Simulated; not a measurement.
System: Ta₂O₅, space group P2/m (No. 10).

Starting cell:
```xyz
7
Lattice="3.8394 0.0000 -0.0274 0.0000 3.8598 0.0000 -1.8645 0.0000 6.5173" Properties=species:S:1:pos:R:3 pbc="T T T"
Ta    1.0046    0.0000    5.1450
Ta    0.9702    0.0000    1.3449
O     1.0078    1.9299    5.1900
O     0.9670    1.9299    1.3000
O    -0.9105    0.0000    5.6669
O     2.8853    0.0000    0.8230
O     0.9874    0.0000    3.2450
```

How it was computed, with an electronic-structure code: one atom of a crystal moved along a line, all else fixed, by plane-wave density functional theory with PAW datasets, free energies less that of the undisturbed cell; scalar-relativistic. Level: PBEsol, no spin polarisation.

| setting | value |
| --- | --- |
| wave cutoff | 420 eV |
| k mesh | 8×8×4 |
| occupations | Gaussian |
| smearing width | 0.05 eV |
| k shift | (0, 0, 0) (mesh steps) |
| start | relaxed |
| moved atom | 1 |
| direction | (1, 0, 0) (Cartesian unit vector) |

What does the calculation give for the energy change and force along the direction (sum over moved atoms) against displacement? The displacement takes the values −0.45, −0.36, −0.27, −0.18, −0.09, 0.00, 0.18, 0.27, 0.36, 0.45 Å.

The energy rises on both sides of the starting structure, which is therefore the lowest of these points. The energy change is 2.70 eV/cell at displacement −0.45 Å and 2.70 eV/cell at 0.45 Å; the lowest computed point is at displacement 0.00 Å (0.00 eV/cell), in a single well. The force along the direction (sum over moved atoms) falls from 19.2 eV/Å at displacement −0.45 Å to −19.3 eV/Å at 0.45 Å, and changes sign near 0.00 Å.

| displacement (Å) | energy change (eV/cell) | force along the direction (sum over moved atoms) (eV/Å) |
| --- | --- | --- |
| −0.45 | 2.70 | 19.2 |
| −0.36 | 1.35 | 11.3 |
| −0.27 | 0.58 | 6.1 |
| −0.18 | 0.20 | 2.8 |
| −0.09 | 0.04 | 0.9 |
| 0.00 | 0.00 | 0.0 |
| 0.18 | 0.20 | −2.8 |
| 0.27 | 0.58 | −6.1 |
| 0.36 | 1.35 | −11.4 |
| 0.45 | 2.70 | −19.3 |

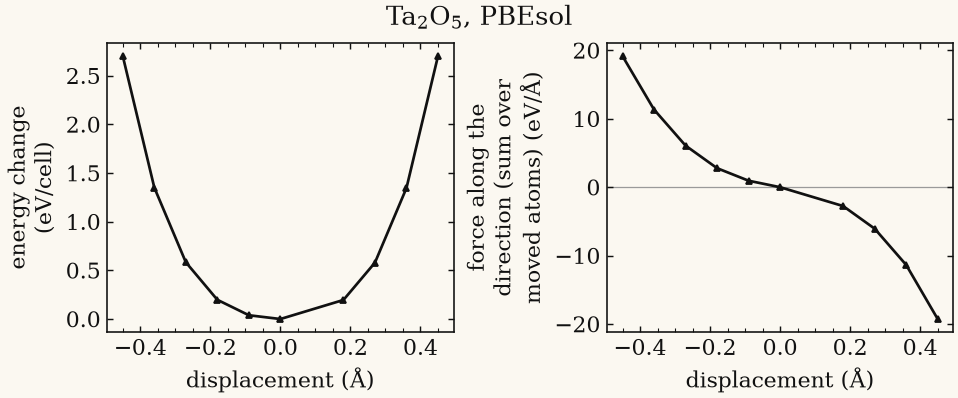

Keep in mind: atoms far too close at some points of the scan.

Cost: 10 of the runs behind this (PBEsol single point; inputs of 7 atoms) needed 3.7 to 20 s of wall time each (median 14 s), on 2 threads of AMD EPYC 9R45 (Zen 5) or Arm Neoverse V2. Launch command: `dft run input.yaml --threads 2 --pin off --max-ram 5120MiB --backend cpu --events-out ev --progress --plain --runs-dir out`. The hosts were shared with other jobs. The program was a development build.
